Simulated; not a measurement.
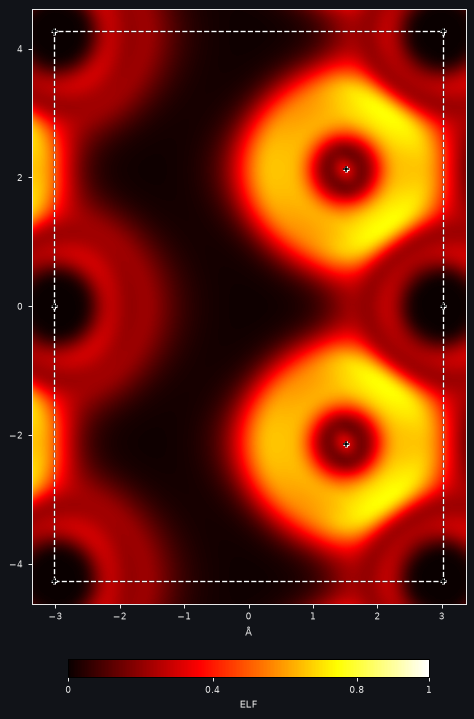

The ELF on a plane through atoms (crosses mark nuclei in the plane).

Method: Kohn-Sham DFT of a periodic cell, PBE, built-in PAW.

Candidates:
A. InTe, a = 6.16 Å, b = 6.16 Å, c = 6.16 Å, α = 90.00°, β = 90.00°, γ = 90.00°. Space group Fm-3m; computed pressure about 3 GPa in this cell; the program warned that the cutoff is below the recommended one.
B. InAs, a = 6.04 Å, b = 6.04 Å, c = 6.04 Å, α = 90.00°, β = 90.00°, γ = 90.00°. Space group F-43m; computed pressure about 4 GPa in this cell.

> Which candidate gave the map?

Candidate B: InAs on the (011) plane of the conventional cell, which holds In and As. In–As (2.61 Å): the ELF peaks at about 0.75 between the atoms.

Time and hardware: of two timed runs behind this (PBE single point), the shorter needed 0.82 s of wall time and the longer 3.7 s, on 2 threads of Arm Neoverse V1 or Arm Neoverse V2. Shared hosts; development build.
